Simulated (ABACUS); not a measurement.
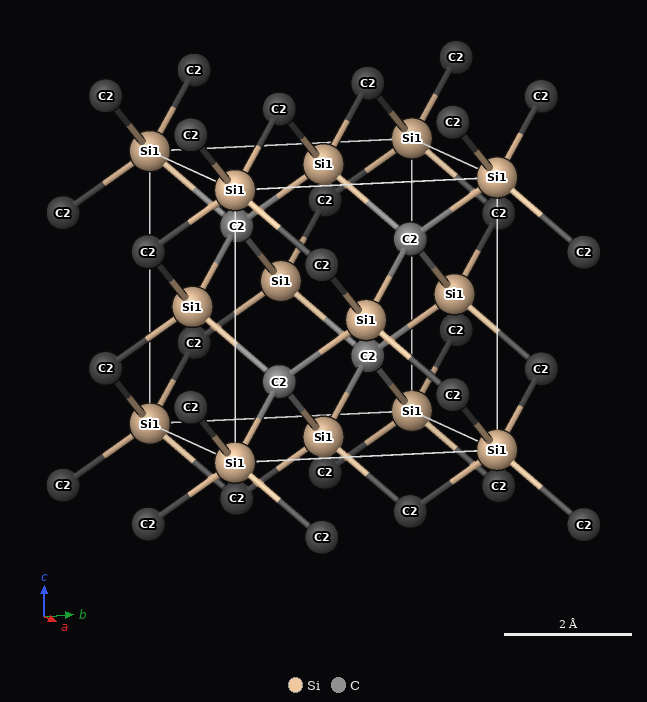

The input geometry (ball-and-stick view of the cell 4 times as large as that of the calculation, set on its symmetry axes, seen slightly off an axis; neighbours outside the cell are drawn fainter; atoms are numbered from 1 in the order of the input).

**Electronic-structure run of SiC (part 1 of 2)**

The run: band-structure run of SiC (2 atoms in the cell). Method and program: Kohn-Sham DFT of a periodic cell, BLYP, SPMS ONCV 1.0 PBE, no spin polarisation (ABACUS 3.10.1).

The structure derives from an entry of the Crystallography Open Database.

Input
```python
"""ABACUS run from a structure file: ASE reads it, the script writes STRU, KPT and INPUT."""
import re
import subprocess
import spglib
from ase import Atoms
from ase.io import read
from ase.units import Bohr

atoms = read("SiC.cif")
cell, frac, numbers = spglib.standardize_cell((atoms.cell[:], atoms.get_scaled_positions(), atoms.numbers), to_primitive=True, symprec=1e-4)
atoms = Atoms(numbers=numbers, cell=cell, scaled_positions=frac, pbc=True)  # the primitive cell
atoms = atoms[(-atoms.numbers).argsort(kind="stable")]  # ABACUS lists atoms element by element
pseudo = {'Si': '14_Si_4_1.9_1.9_pbe_n_v1.0.upf', 'C': '06_C_4_1.2_1.2_pbe_n_v1.0.upf'}
orbital = {'Si': 'Si_confined-atom_7au_2s2p1d.orb', 'C': 'C_confined-atom_6au_2s2p1d.orb'}
magmoms = None
kmesh = [9, 9, 9]
params = {
    'suffix': 'SiC',
    'calculation': 'scf',
    'basis_type': 'lcao',
    'pseudo_dir': './',
    'orbital_dir': './',
    'symmetry': 1,
    'dft_functional': 'GGA_X_B88+GGA_C_LYP',
    'ecutwfc': 100,
    'pseudo_rcut': 10,
    'nspin': 1,
    'nbands': 14,
    'ks_solver': 'scalapack_gvx',
    'smearing_method': 'fd',
    'smearing_sigma': 0.00367493,
    'scf_thr': 1e-07,
    'scf_nmax': 100,
    'mixing_type': 'broyden',
    'mixing_beta': 0.7,
    'cal_force': 1,
    'cal_stress': 1,
    'out_mul': 1,
    'out_chg': 1,
}

symbols = atoms.get_chemical_symbols()
elements = list(dict.fromkeys(symbols))
lines = ["ATOMIC_SPECIES"] + [f"{e} {atoms.get_masses()[symbols.index(e)]:.4f} {pseudo[e]}" for e in elements]
if orbital:
    lines += ["", "NUMERICAL_ORBITAL"] + [orbital[e] for e in elements]
lines += ["", "LATTICE_CONSTANT", f"{1 / Bohr:.10f}", "", "LATTICE_VECTORS"]
lines += [" ".join(f"{x:.10f}" for x in v) for v in atoms.cell]
lines += ["", "ATOMIC_POSITIONS", "Direct"]
for e in elements:
    lines += ["", e, "0.0", str(symbols.count(e))]
    for i, p in enumerate(atoms.get_scaled_positions(wrap=False)):
        if symbols[i] == e:
            mag = "" if magmoms is None else " mag " + " ".join(str(x) for x in (magmoms[i] if isinstance(magmoms[i], list) else [magmoms[i]]))
            lines.append(" ".join(f"{x:.10f}" for x in p) + " 1 1 1" + mag)
open("STRU", "w").write("\n".join(lines) + "\n")
open("KPT", "w").write("K_POINTS\n0\nGamma\n%d %d %d 0 0 0\n" % tuple(kmesh))
open("INPUT", "w").write("INPUT_PARAMETERS\n" + "".join(f"{k:<20s}{v}\n" for k, v in params.items()))

done = subprocess.run(['mpirun', '-np', '4', 'abacus'])
if done.returncode:
    raise SystemExit(done.returncode)
log = open("OUT.SiC/running_scf.log").read()
print("final energy (eV):", re.findall(r"FINAL_ETOT_IS (\S+)", log))
```

File SiC.cif
```
data_SiC
_cell_length_a 4.35800000
_cell_length_b 4.35800000
_cell_length_c 4.35800000
_cell_angle_alpha 90.00000000
_cell_angle_beta 90.00000000
_cell_angle_gamma 90.00000000
_space_group_name_H-M_alt 'F-43m'
_space_group_name_Hall 'F -4 2 3'
_space_group_IT_number 216
loop_
_space_group_symop_operation_xyz
'x,y,z'
'y,-x,-z'
'-x,-y,z'
'-y,x,-z'
'x,-y,-z'
'y,x,z'
'-x,y,-z'
'-y,-x,z'
'z,x,y'
'-z,y,-x'
'z,-x,-y'
'-z,-y,x'
'-z,x,-y'
'z,y,x'
'-z,-x,y'
'z,-y,-x'
'y,z,x'
'-x,-z,y'
'-y,z,-x'
'x,-z,-y'
'-y,-z,x'
'x,z,y'
'y,-z,-x'
'-x,z,-y'
'x,y+1/2,z+1/2'
'y,-x+1/2,-z+1/2'
'-x,-y+1/2,z+1/2'
'-y,x+1/2,-z+1/2'
'x,-y+1/2,-z+1/2'
'y,x+1/2,z+1/2'
'-x,y+1/2,-z+1/2'
'-y,-x+1/2,z+1/2'
'z,x+1/2,y+1/2'
'-z,y+1/2,-x+1/2'
'z,-x+1/2,-y+1/2'
'-z,-y+1/2,x+1/2'
'-z,x+1/2,-y+1/2'
'z,y+1/2,x+1/2'
'-z,-x+1/2,y+1/2'
'z,-y+1/2,-x+1/2'
'y,z+1/2,x+1/2'
'-x,-z+1/2,y+1/2'
'-y,z+1/2,-x+1/2'
'x,-z+1/2,-y+1/2'
'-y,-z+1/2,x+1/2'
'x,z+1/2,y+1/2'
'y,-z+1/2,-x+1/2'
'-x,z+1/2,-y+1/2'
'x+1/2,y,z+1/2'
'y+1/2,-x,-z+1/2'
'-x+1/2,-y,z+1/2'
'-y+1/2,x,-z+1/2'
'x+1/2,-y,-z+1/2'
'y+1/2,x,z+1/2'
'-x+1/2,y,-z+1/2'
'-y+1/2,-x,z+1/2'
'z+1/2,x,y+1/2'
'-z+1/2,y,-x+1/2'
'z+1/2,-x,-y+1/2'
'-z+1/2,-y,x+1/2'
'-z+1/2,x,-y+1/2'
'z+1/2,y,x+1/2'
'-z+1/2,-x,y+1/2'
'z+1/2,-y,-x+1/2'
'y+1/2,z,x+1/2'
'-x+1/2,-z,y+1/2'
'-y+1/2,z,-x+1/2'
'x+1/2,-z,-y+1/2'
'-y+1/2,-z,x+1/2'
'x+1/2,z,y+1/2'
'y+1/2,-z,-x+1/2'
'-x+1/2,z,-y+1/2'
'x+1/2,y+1/2,z'
'y+1/2,-x+1/2,-z'
'-x+1/2,-y+1/2,z'
'-y+1/2,x+1/2,-z'
'x+1/2,-y+1/2,-z'
'y+1/2,x+1/2,z'
'-x+1/2,y+1/2,-z'
'-y+1/2,-x+1/2,z'
'z+1/2,x+1/2,y'
'-z+1/2,y+1/2,-x'
'z+1/2,-x+1/2,-y'
'-z+1/2,-y+1/2,x'
'-z+1/2,x+1/2,-y'
'z+1/2,y+1/2,x'
'-z+1/2,-x+1/2,y'
'z+1/2,-y+1/2,-x'
'y+1/2,z+1/2,x'
'-x+1/2,-z+1/2,y'
'-y+1/2,z+1/2,-x'
'x+1/2,-z+1/2,-y'
'-y+1/2,-z+1/2,x'
'x+1/2,z+1/2,y'
'y+1/2,-z+1/2,-x'
'-x+1/2,z+1/2,-y'
loop_
_atom_site_label
_atom_site_type_symbol
_atom_site_symmetry_multiplicity
_atom_site_Wyckoff_symbol
_atom_site_fract_x
_atom_site_fract_y
_atom_site_fract_z
_atom_site_occupancy
Si1 Si 4 a 0.0000000000 0.0000000000 0.0000000000 1
C1 C 4 c 0.2500000000 0.2500000000 0.2500000000 1
```

File INPUT
```
INPUT_PARAMETERS
suffix              SiC
calculation         scf
basis_type          lcao
pseudo_dir          ./
orbital_dir         ./
symmetry            1
dft_functional      GGA_X_B88+GGA_C_LYP
ecutwfc             100
pseudo_rcut         10
nspin               1
nbands              14
ks_solver           scalapack_gvx
smearing_method     fd
smearing_sigma      0.00367493
scf_thr             1e-07
scf_nmax            100
mixing_type         broyden
mixing_beta         0.7
cal_force           1
cal_stress          1
out_mul             1
out_chg             1
```

File STRU
```
ATOMIC_SPECIES
Si 28.0850 14_Si_4_1.9_1.9_pbe_n_v1.0.upf
C 12.0110 06_C_4_1.2_1.2_pbe_n_v1.0.upf

NUMERICAL_ORBITAL
Si_confined-atom_7au_2s2p1d.orb
C_confined-atom_6au_2s2p1d.orb

LATTICE_CONSTANT
1.8897261258

LATTICE_VECTORS
0.0000000000 2.1790000000 2.1790000000
2.1790000000 0.0000000000 2.1790000000
2.1790000000 2.1790000000 0.0000000000

ATOMIC_POSITIONS
Direct

Si
0.0
1
0.0000000000 0.0000000000 -0.0000000000 1 1 1

C
0.0
1
0.2500000000 0.2500000000 0.2500000000 1 1 1
```

File KPT
```
K_POINTS
0
Gamma
9 9 9 0 0 0
```

Command:
```bash
OMP_NUM_THREADS=1 python run_abacus.py > log
```

The program's output
```
ABACUS v3.10.1

               Atomic-orbital Based Ab-initio Computation at UStc

 ------------------------------------------------------------------------------------

 READING GENERAL INFORMATION
                           global_out_dir = OUT.SiC/
                           global_in_card = INPUT
                               pseudo_dir = ./
                              orbital_dir = ./
                                    DSIZE = 4
                                    GSIZE = 1

 READING UNITCELL INFORMATION
                                    ntype = 2
                  lattice constant (Bohr) = 1.88973
              lattice constant (Angstrom) = 1

 READING ATOM TYPE 1
                               atom label = Si
                      L=0, number of zeta = 2
                      L=1, number of zeta = 2
                      L=2, number of zeta = 1
             number of atom for this type = 1

 READING ATOM TYPE 2
                               atom label = C
                      L=0, number of zeta = 2
                      L=1, number of zeta = 2
                      L=2, number of zeta = 1
             number of atom for this type = 1

                        TOTAL ATOM NUMBER = 2
DIRECT COORDINATES
    atom                   x                   y                   z     mag                  vx                  vy                  vz
taud_Si1            0.0000000000        0.0000000000        0.0000000000  0.0000        0.0000000000        0.0000000000        0.0000000000
taud_C1            0.2500000000        0.2500000000        0.2500000000  0.0000        0.0000000000        0.0000000000        0.0000000000

                          Volume (Bohr^3) = 139.636
                             Volume (A^3) = 20.6919

 Lattice vectors: (Cartesian coordinate: in unit of a_0)
                   +0              +2.179              +2.179
               +2.179                  +0              +2.179
               +2.179              +2.179                  +0
 Reciprocal vectors: (Cartesian coordinate: in unit of 2 pi/a_0)
            -0.229463           +0.229463           +0.229463
            +0.229463           -0.229463           +0.229463
            +0.229463           +0.229463           -0.229463
 The esolver type has been set to : ksdft_lcao

                PAO radial cut off (Bohr) = 10

 Read in pseudopotential file is 14_Si_4_1.9_1.9_pbe_n_v1.0.upf
                     pseudopotential type = NC
          exchange-correlation functional = PBE
                 nonlocal core correction = 1
                        valence electrons = 4
                                     lmax = 2
                           number of zeta = 2
                     number of projectors = 6
                           L of projector = 0
                           L of projector = 0
                           L of projector = 1
                           L of projector = 1
                           L of projector = 2
                           L of projector = 2
 XC functional updated to : GGA_X_B88+GGA_C_LYP
          exchange-correlation functional = GGA_X_B88+GGA_C_LYP
                PAO radial cut off (Bohr) = 10

 Read in pseudopotential file is 06_C_4_1.2_1.2_pbe_n_v1.0.upf
                     pseudopotential type = NC
          exchange-correlation functional = PBE
                 nonlocal core correction = 1
                        valence electrons = 4
                                     lmax = 1
                           number of zeta = 2
                     number of projectors = 4
                           L of projector = 0
                           L of projector = 0
                           L of projector = 1
                           L of projector = 1
 XC functional updated to : GGA_X_B88+GGA_C_LYP
          exchange-correlation functional = GGA_X_B88+GGA_C_LYP
     initial pseudo atomic orbital number = 8

 SETUP THE ELECTRONS NUMBER
            electron number of element Si = 4
      total electron number of element Si = 4
             electron number of element C = 4
       total electron number of element C = 4
            AUTOSET number of electrons:  = 8
                           occupied bands = 4
                                   NLOCAL = 26
                                   NBANDS = 14
                                   NBANDS = 14
                                   NLOCAL = 26

 SETUP THE PLANE WAVE BASIS
 energy cutoff for charge/potential (unit:Ry) = 400
            fft grid for charge/potential = [ 40, 40, 40 ]
                        fft grid division = [ 5, 5, 5 ]
        big fft grid for charge/potential = [ 8, 8, 8 ]
                                     nbxx = 128
                                     nrxx = 16000

 SETUP PLANE WAVES FOR CHARGE/POTENTIAL
                    number of plane waves = 18883
                         number of sticks = 931

 PARALLEL PW FOR CHARGE/POTENTIAL
     PROC   COLUMNS(POT)             PW
        1            233           4721
        2            232           4721
        3            233           4721
        4            233           4720
 --------------- sum -------------------
        4            931          18883
                            number of |g| = 230
                                  max |g| = 36.0149
                                  min |g| = 0.15796

----------- Double Check Mixing Parameters Begin ------------
mixing_type: broyden
mixing_beta: 0.7
mixing_gg0: 1
mixing_gg0_min: 0.1
mixing_ndim: 8
----------- Double Check Mixing Parameters End ------------

 LATTICE VECTORS: (CARTESIAN COORDINATE: IN UNIT OF A0)
                   +0              +2.179              +2.179
               +2.179                  +0              +2.179
               +2.179              +2.179                  +0
                       right hand lattice = 1
                                   NORM_A = 3.08157
                                   NORM_B = 3.08157
                                   NORM_C = 3.08157
                           ALPHA (DEGREE) = 60
                           BETA  (DEGREE) = 60
                           GAMMA (DEGREE) = 60

 The lattice vectors have been changed (STRU_SIMPLE.cif)

(for optimal symmetric configuration:)
                             BRAVAIS TYPE = 3
                     BRAVAIS LATTICE NAME = 03. Cubic F (face-centered)
                                    ibrav = 3
                                    IBRAV = 3
                                  BRAVAIS = FACE CENTERED CUBIC
                       LATTICE CONSTANT A = 4.358
Original cell was already a primitive cell.
                        ROTATION MATRICES = 48
              PURE POINT GROUP OPERATIONS = 24
                   SPACE GROUP OPERATIONS = 24
                                       C2 = 3
                                       C3 = 8
                                       C4 = 0
                                       C6 = 0
                                       S1 = 6
                                       S3 = 0
                                       S4 = 6
                                       S6 = 0
                              POINT GROUP = T_d
                                       C2 = 3
                                       C3 = 8
                                       C4 = 0
                                       C6 = 0
                                       S1 = 6
                                       S3 = 0
                                       S4 = 6
                                       S6 = 0
               POINT GROUP IN SPACE GROUP = T_d

 SETUP K-POINTS
                                    nspin = 1
                   Input type of k points = Monkhorst-Pack(Gamma)
                                   nkstot = 729
                       right hand lattice = 1
(for reciprocal lattice: )
                             BRAVAIS TYPE = 2
                     BRAVAIS LATTICE NAME = 02. Cubic I (body-centered)
                                    ibrav = 2
                       right hand lattice = 1
(for k-lattice: )
                             BRAVAIS TYPE = 2
                     BRAVAIS LATTICE NAME = 02. Cubic I (body-centered)
                                    ibrav = 2
                       right hand lattice = 1
                        ROTATION MATRICES = 48
                               nkstot_ibz = 35
K-POINTS REDUCTION ACCORDING TO SYMMETRY
     IBZ    DIRECT_X    DIRECT_Y    DIRECT_Z  WEIGHT  ibz2bz
       1  0.00000000  0.00000000  0.00000000  0.0014       0
       2  0.11111111  0.11111111  0.11111111  0.0110       1
       3  0.22222222  0.22222222  0.22222222  0.0110       2
       4  0.33333333  0.33333333  0.33333333  0.0110       3
       5  0.44444444  0.44444444  0.44444444  0.0110       4
       6  0.11111111  0.11111111  0.00000000  0.0082      10
       7  0.22222222  0.22222222  0.11111111  0.0329      11
       8  0.33333333  0.33333333  0.22222222  0.0329      12
       9  0.44444444  0.44444444  0.33333333  0.0329      13
      10 -0.44444444  0.44444444  0.44444444  0.0329      14
      11  0.44444444  0.33333333  0.33333333  0.0329      15
      12  0.22222222  0.22222222  0.33333333  0.0329      16
      13  0.22222222  0.11111111  0.11111111  0.0165      17
      14  0.22222222  0.22222222  0.00000000  0.0082      20
      15  0.33333333  0.11111111  0.33333333  0.0329      21
      16  0.44444444  0.44444444  0.22222222  0.0329      22
      17 -0.33333333  0.44444444  0.44444444  0.0329      23
      18 -0.44444444  0.33333333  0.33333333  0.0329      24
      19  0.44444444  0.22222222  0.22222222  0.0165      25
      20  0.33333333  0.33333333  0.00000000  0.0082      30
      21  0.44444444  0.44444444  0.11111111  0.0329      31
      22 -0.22222222  0.44444444  0.44444444  0.0329      32
      23 -0.33333333  0.33333333  0.33333333  0.0165      33
      24  0.44444444  0.44444444  0.00000000  0.0082      40
      25 -0.11111111  0.44444444  0.44444444  0.0165      41
      26  0.33333333  0.11111111  0.22222222  0.0329     102
      27  0.44444444  0.33333333  0.22222222  0.0658     103
      28 -0.44444444  0.44444444  0.33333333  0.0658     104
      29  0.44444444  0.33333333  0.11111111  0.0329     112
      30 -0.44444444  0.44444444  0.22222222  0.0658     113
[... 5 further k points ...]

                               nkstot now = 35
[... K-POINTS DIRECT COORDINATES: 35 rows ...]

           k-point number in this process = 35
       minimum distributed K point number = 35
[... stars of the k points ...]

[... K-POINTS CARTESIAN COORDINATES: 35 rows ...]

[... K-POINTS DIRECT COORDINATES: 35 rows ...]

 SETUP PLANE WAVES FOR WAVE FUNCTIONS
     energy cutoff for wavefunc (unit:Ry) = 100
              fft grid for wave functions = [ 40, 40, 40 ]
                    number of plane waves = 3287
                         number of sticks = 295

 PARALLEL PW FOR WAVE FUNCTIONS
     PROC   COLUMNS(POT)             PW
        1             74            823
        2             73            821
        3             74            821
        4             74            822
 --------------- sum -------------------
        4            295           3287

 SET NONLOCAL PSEUDOPOTENTIAL PROJECTORS
 SET NONLOCAL PSEUDOPOTENTIAL PROJECTORS
 max number of nonlocal projetors among all species is 6

 -------------------------------------------
 SELF-CONSISTENT
 -------------------------------------------
```
